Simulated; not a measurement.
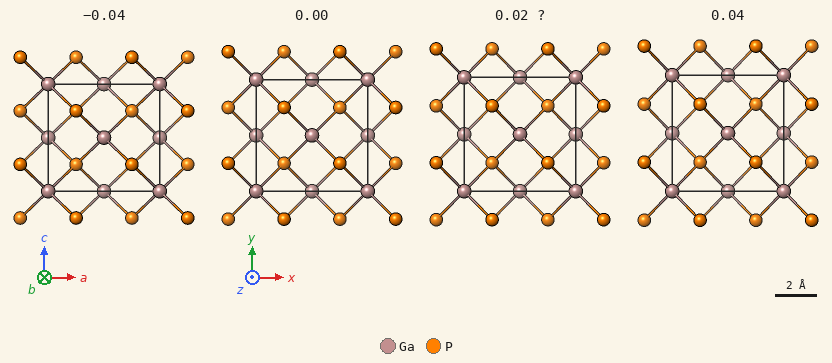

A scan of a crystal of GaP (F-43m): the cell is strained along y alone, with the atoms kept at their fractional coordinates. x, y and z are the Cartesian axes of the input. The picture is a ball-and-stick view of the conventional cell (4 times the calculation's cell), seen along the b axis. Lengths and directions refer to the drawn axes.

The calculation used DFT PBE, scalar-relativistic, plane waves, PAW. Set-up: plane-wave cutoff 420 eV; k-point mesh 8 × 8 × 8; occupations gaussian; smearing width 0.05 eV; no spin polarisation. Energies (free energies at the smearing named) are counted from the cell as listed in its source, which wasn't relaxed.

```tsv
strain	E − E(ref) (meV/atom)
−0.040	26.9
−0.030	17.4
−0.020	9.8
−0.010	4.0
0.000	0.0
0.010	−2.3
0.020	?
0.030	−1.9
0.035	−0.8
0.040	0.8
```

Estimate the missing energy from the other rows, and compare with the calculation.

A straight line between the two neighbours gives −2.1 meV/atom. A cubic through the four nearest rows (0.000, 0.010, 0.030, 0.035) gives, with Lagrange weights, (−0.1429)(0.0) + (0.6000)(−2.3) + (1.0000)(−1.9) + (−0.4571)(−0.8) = −2.9 meV/atom. The calculation gives −2.9 meV/atom, so the cubic is right to the digits shown and the straight line 0.8 meV/atom too high, as the curve bends upwards here.

The whole profile:

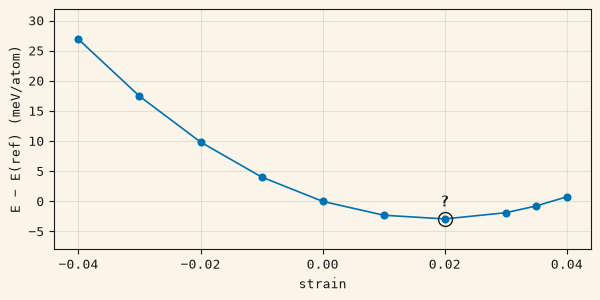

Time and hardware: 10 of the runs behind this (PBE single point; inputs of 2 atoms) took 1.1 to 3.8 s of wall time each (median 1.1 s), on one thread of AMD EPYC 9R45 (Zen 5) or Intel Xeon at 2.7 GHz. Launch command: `dft run input.yaml --threads 1 --pin off --max-ram 2560MiB --backend cpu --events-out ev --progress --plain --runs-dir out`. The hosts were shared, and the program was a development build.
